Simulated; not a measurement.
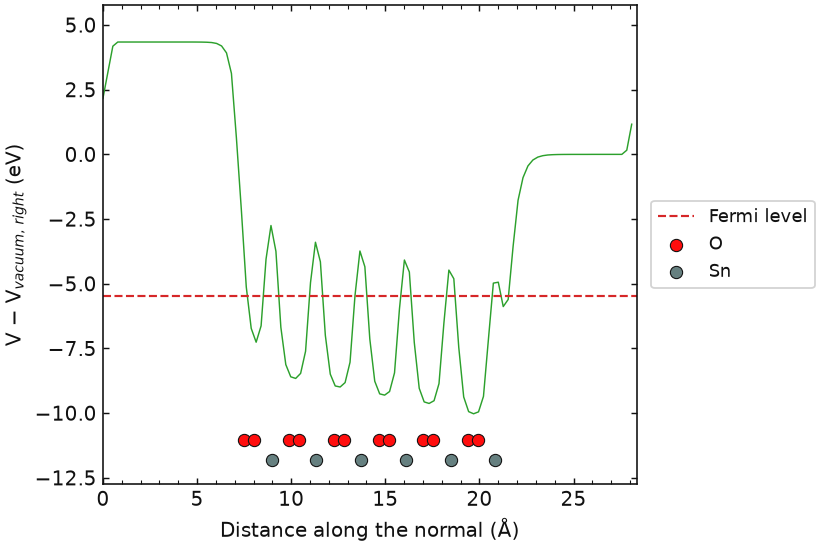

Describe the figure.

Plane-averaged electrostatic potential energy of an electron across the slab; circles at the bottom mark the heights of the atoms. System: a (100) slab cut from SnO₂ (P4_2/mnm), unrelaxed, ended by Sn above and O below, 18 atoms in the cell. Level of theory: DFT r2SCAN, scalar-relativistic, plane waves, PAW, no spin polarisation, 8×6×1 k mesh.

The work function is 5.47 eV at the right face and 9.81 eV at the left. The vacuum level is 4.34 eV higher at the left than at the right, so the slab carries a dipole along its normal; the ramp in the vacuum, at or near the edge of the plot, is the dipole correction that keeps each side flat. The outermost atoms are 13.4 Å apart, which leaves 15.0 Å of vacuum in a cell 28.4 Å high.

The atoms aren't at rest in this cell (largest force 0.9 eV/Å), so the relaxed material can differ.

Cost: the r2SCAN single point behind this (18 atoms in its input) took 2.9 min of wall time on 2 threads of Intel Xeon at 2.7 GHz, with a peak memory of 1.9 GiB. The host was shared, and the program was a development build.
